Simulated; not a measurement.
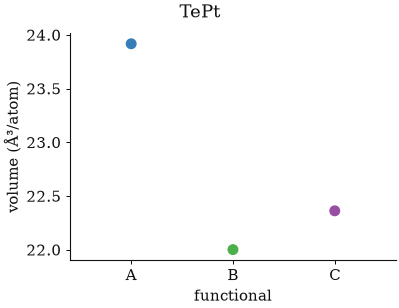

Plotted: volume by functional for TePt, space group R-3m (No. 166). The labels are replaced by letters. In alphabetical order the cases are: LDA; PBE; PBE+D3(BJ).

Structure:
```
Te Pt
1.0
     1.98157    1.14406    6.66103
    -1.98157    1.14406    6.66103
     0.00000   -2.28812    6.66103
Te Pt
2 2
Direct
  0.59800 0.59800 0.59800
  0.40200 0.40200 0.40200
  0.87033 0.87033 0.87033
  0.12967 0.12967 0.12967
```

Calculation: volume and cell lengths of one structure relaxed by several density functionals; plane waves with PAW datasets, Γ-centred k mesh. All runs: no spin polarisation.

| setting | value |
| --- | --- |
| occupations | Gaussian |
| smearing width | 0.1 eV |

The space group named is that of the starting cell.

### Which letter stands for which functional?

A: PBE (23.9 Å³/atom); B: LDA (22.0 Å³/atom); C: PBE+D3(BJ) (22.4 Å³/atom).

Run times: 3 of the runs behind this (inputs of 4 atoms) took 37 s to 4.9 min of wall time each, on 1 to 4 threads of Intel Xeon 6975P-C (Granite Rapids), where recorded. Some hosts were shared, and the program was a development build.
